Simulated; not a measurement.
## Energy of AgO along an even scaling of the cell

System: AgO (F-43m, 2 atoms in the cell).
Method: DFT PBE, scalar-relativistic, plane waves, PAW, no spin polarisation.

The 6 runs differ only in the geometry, by an even scaling of the cell at fixed fractional positions. The structure derives from an entry of the Crystallography Open Database.

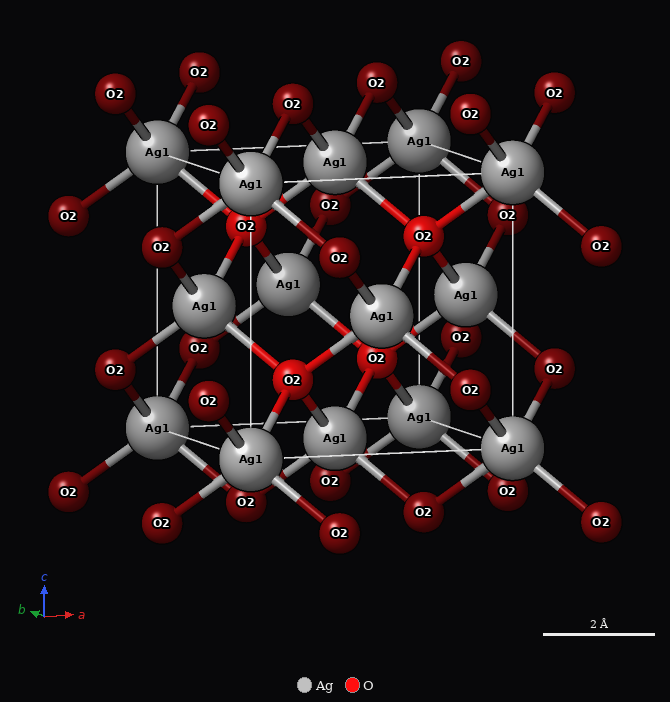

Figure 1. The structure of run 4 (ball-and-stick view of the cell 4 times as large as that of the calculation, set on its symmetry axes, seen slightly off an axis; neighbours outside the cell are drawn fainter; atoms are numbered from 1 in the order of the input). An atom can appear more than once, as a periodic image.

**Input of run 4**
```yaml
crystal:
  lattice:
    - [0.0, 2.5056076574, 2.5056076574]
    - [2.5056076574, 0.0, 2.5056076574]
    - [2.5056076574, 2.5056076574, 0.0]
  atoms:
    - { symbol: Ag, position: [0.0, 0.0, 0.0] }
    - { symbol: O, position: [0.75, 0.75, 0.75] }
basis:
  ecutwfc: 420
  ecutrho_ratio: 4
kpoints:
  mp_grid: { grid: [12, 12, 12] }
hamiltonian:
  xc: pbe
scf:
  occupations: { method: gaussian, width: 0.05 }
output:
  forces: true
  stress: true
  eigenvalues: true
```

Command:
```bash
dft run input.yaml --threads 2 --pin off --max-ram 2662MiB --backend cpu --events-out ev --progress --plain --runs-dir out
```

Lattice vectors (Å) and fractional positions of run 4:
```
   0.000000    2.505608    2.505608
   2.505608    0.000000    2.505608
   2.505608    2.505608    0.000000
Ag  0.000000  0.000000  0.000000
O   0.750000  0.750000  0.750000
```

Run 5 differs from it as follows:
```diff
-    - [0.0, 2.5056076574, 2.5056076574]
-    - [2.5056076574, 0.0, 2.5056076574]
-    - [2.5056076574, 2.5056076574, 0.0]
+    - [0.0, 2.5225379524, 2.5225379524]
+    - [2.5225379524, 0.0, 2.5225379524]
+    - [2.5225379524, 2.5225379524, 0.0]
```

**Results, with one run withheld**

| run | volume per atom (Å³) | free energy per atom, from the lowest run given (meV) | pressure (GPa) |
| --- | --- | --- | --- |
| 1 | 14.102 | 84.97 | 16.17 |
| 2 | 15.409 | 6.33 | 4.11 |
| 3 | 15.622 | 1.84 | 2.65 |
| 4 | 15.730 | 0.34 | 1.96 |
| 5 | 16.051 | ? | ? |
| 6 | 16.372 | 0.00 | −1.64 |

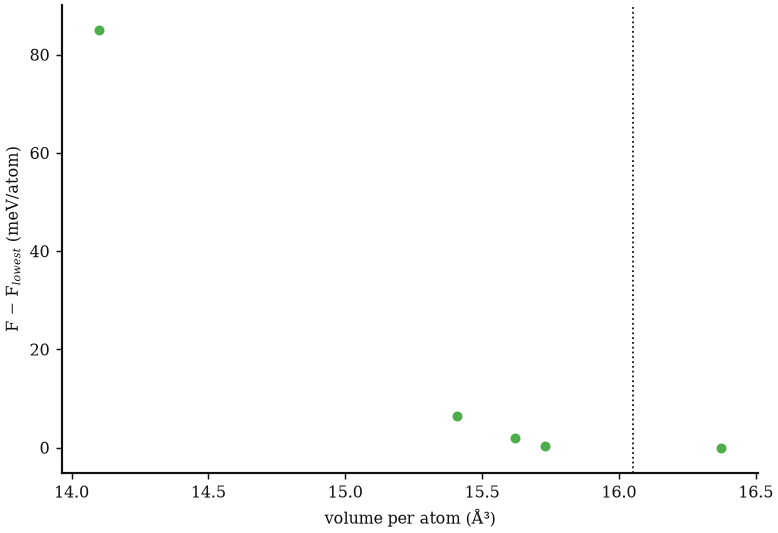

Figure 2. Free energy per atom of the runs given; the dotted line marks run 5.

What should run 5 give?

A cubic polynomial in V^(−2/3) (the Birch–Murnaghan form), fitted to the 5 runs given, misses them by at most 0.02 meV per atom. With x = V^(−2/3) − 0.16144 Å⁻², it reads F = 6.1349 + 3611.2 x + 4.266e+05 x² + 1.5462e+06 x³ (meV per atom). At run 5 it gives −1.63 meV per atom, and the run itself gives −1.66. The slope of the fit gives a pressure −dF/dV of 0.04 GPa there, and the run prints 0.05 GPa. The fit has its minimum at 16.059 Å³ per atom, where V d²F/dV² gives 89 GPa: the bulk modulus at this level, since symmetry fixes the shape and the positions.

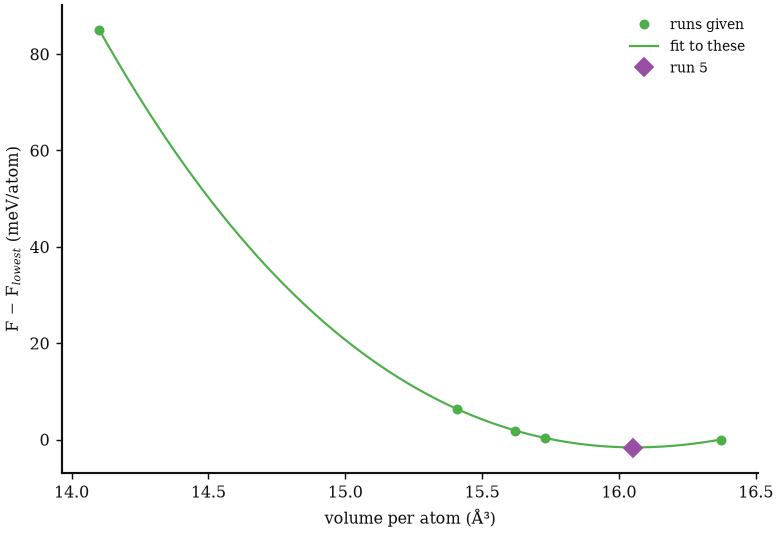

Figure 3. The fit and the withheld run.

**Output, shortened to warnings, some set-up lines, iterations and results (run 5)**
```
Basis set: ecut = 420 eV, 609 PW (Γ), exchange–correlation on 48×48×48 points (8 copies of the dense FFT grid, shifted against one another)
Symmetry: 24 space group operations
k-points: 72 of 1728 (time reversal used)
Initial density: superposition of atomic densities (neutral atoms: chi_scale 0, normalization atom), corrected by the library's trained network
[...]
SCF iter   1: F=—  HF=-8155.077091 eV  |F-HF|=—  |Δ(HF+E_count)|=         —  Δρ=1.42e-3  dr2=3.50e-4  ethr=1.77e-3  ⟨swp⟩=5.8  Hψ=5475  notcnv=0
SCF iter   2: F=—  HF=-8155.078303 eV  |F-HF|=—  |Δ(HF+E_count)|=   1.21e-3  Δρ=5.13e-4  dr2=6.70e-5  ethr=1.40e-6  ⟨swp⟩=3.0  Hψ=3492  notcnv=0
SCF iter   3: F=—  HF=-8155.078403 eV  |F-HF|=—  |Δ(HF+E_count)|=   9.95e-5  Δρ=3.00e-4  dr2=2.99e-5  ethr=2.68e-7  ⟨swp⟩=2.1  Hψ=1988  notcnv=0
SCF iter   4: F=—  HF=-8155.078399 eV  |F-HF|=—  |Δ(HF+E_count)|=   3.29e-6  Δρ=1.75e-4  dr2=1.24e-5  ethr=1.20e-7  ⟨swp⟩=1.9  Hψ=1694  notcnv=0
SCF iter   5: F=—  HF=-8155.078398 eV  |F-HF|=—  |Δ(HF+E_count)|=   1.49e-6  Δρ=8.59e-5  dr2=2.73e-6  ethr=4.98e-8  ⟨swp⟩=1.0  Hψ=1198  notcnv=0
SCF iter   6: F=—  HF=-8155.078398 eV  |F-HF|=—  |Δ(HF+E_count)|=   3.75e-7  Δρ=1.93e-5  dr2=1.41e-7  ethr=1.09e-8  ⟨swp⟩=1.0  Hψ=1198  notcnv=0
SCF iter   7: F=-8155.078398 eV  HF=-8155.078398 eV  |F-HF|=1.22e-10  |Δ(HF+E_count)|=   1.99e-8  Δρ=8.02e-7  dr2=2.36e-10  ethr=4.00e-10  ⟨swp⟩=4.5  Hψ=3626  notcnv=0
SCF 1 converged in 7 iterations: F = -8155.078398 eV  dr2 = 2.36e-10
SCF converged after 7 iterations
Free energy (F): -8155.078398 eV
Harris-Foulkes:  -8155.078398 eV  (|F-HF|=1.22e-10)
Internal energy: -8155.074664 eV  (E = F + TS)
E sigma→0 (E₀):  -8155.076531 eV
Entropy (-TS):   -0.003734 eV (-1.867 meV/atom)
Fermi energy:    8.726131 eV
--- Per-component energies (eV) ---
  E_band       = -366.183135
  E_kinetic    = 696.284001
  E_local      = -3194.153410  (includes V_loc(G=0)·N_el)
  E_nonlocal   = 130.153451
  E_hartree    = 1386.102373
  E_xc         = -255.787282
  E_vxc        = -325.154877  (∫ρ·V_xc dr)
  E_paw        = -4059.151948  (= ΣΔE_a)
  E_vpaw       = -445.518997  (= ΣTr[D̂ρ^β])
  E_aug_tail   = 0.002593  (compensation charges beyond the density's cutoff)
  E_ewald      = -2858.524441
  E_smearing   = -0.003734  (= −TS)
  E_closure    = 0.000000  (closes the sum)
  Σ components = -8155.078398   (vs F -8155.078398, Δ=0.00e0)
--- Forces (eV/Å), atoms counted from 1 ---
  atom   1  Ag     0.00000000     0.00000000     0.00000000
  atom   2  O     -0.00000000     0.00000000     0.00000000
  max |Σ_I F_I| component: 6.48e-17 eV/Å
--- Stress (GPa, compression-positive) ---
        0.045953       0.000000      -0.000000
        0.000000       0.045953      -0.000000
        0.000000      -0.000000       0.045953
  P = ⅓ Tr σ = 0.0460 GPa (0.460 kbar)
```

Notes: The cell holds an odd number of electrons but the run has no spin polarisation.

Time and hardware: 6 timed runs behind this (PBE single point; inputs of 2 atoms) took 1.4 to 1.6 s of wall time each (median 1.5 s), on 2 threads of Arm Neoverse V2. The hosts were shared, and the program was a development build.
